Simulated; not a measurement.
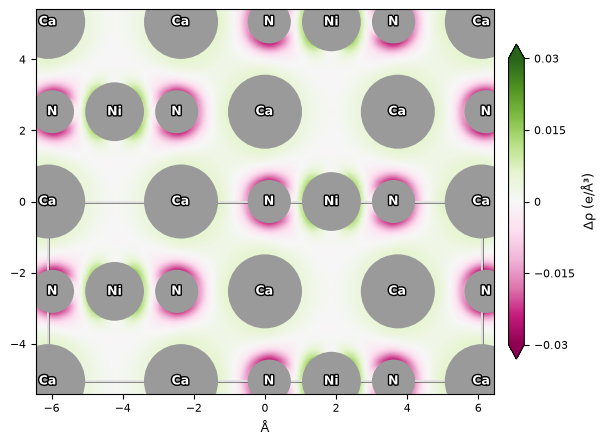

Ca₂NiN₂: difference of two self-consistent densities at the same geometry, ρ(LDA) − ρ(PBE), on the (110) plane of the conventional cell. Grey discs cover the cores, where the PAW densities can't be compared. Cores are masked to 1.0 Å (Ca), 0.8 Å (Ni) and 0.6 Å (N).

Space group I4/mmm; not relaxed (largest force 0.4 eV/Å); spin-polarised.

Both runs: unnamed code, scalar-relativistic, plane waves and PAW, same cutoff, k-points and PAW files (made with PBE).

Question: What differs between the two levels of theory?

Answer: Against PBE, and outside the masked cores, the largest gain lies at the edge of the masked core of Ni, and the largest loss lies at the edge of the masked core of N. Bader charges are Ca +1.43, Ni +0.25 and N −1.55 e with PBE and Ca +1.39, Ni +0.21 and N −1.49 e with LDA. At this volume the pressure is 0 GPa with PBE and −8 GPa with LDA. The integrated |spin density| goes from 2.1 to 1.8 μB in the cell of the calculation, and part of the map comes from this change.

Two timed runs behind this (inputs of 5 atoms) took 30 s of wall time each, on 2 threads of Intel Xeon 6975P-C (Granite Rapids). Launch command: `dft run input.yaml --threads 2 --pin off --max-ram 4096MiB --backend cpu --events-out ev --progress --plain --runs-dir out`. The hosts were shared, and the program was a development build.
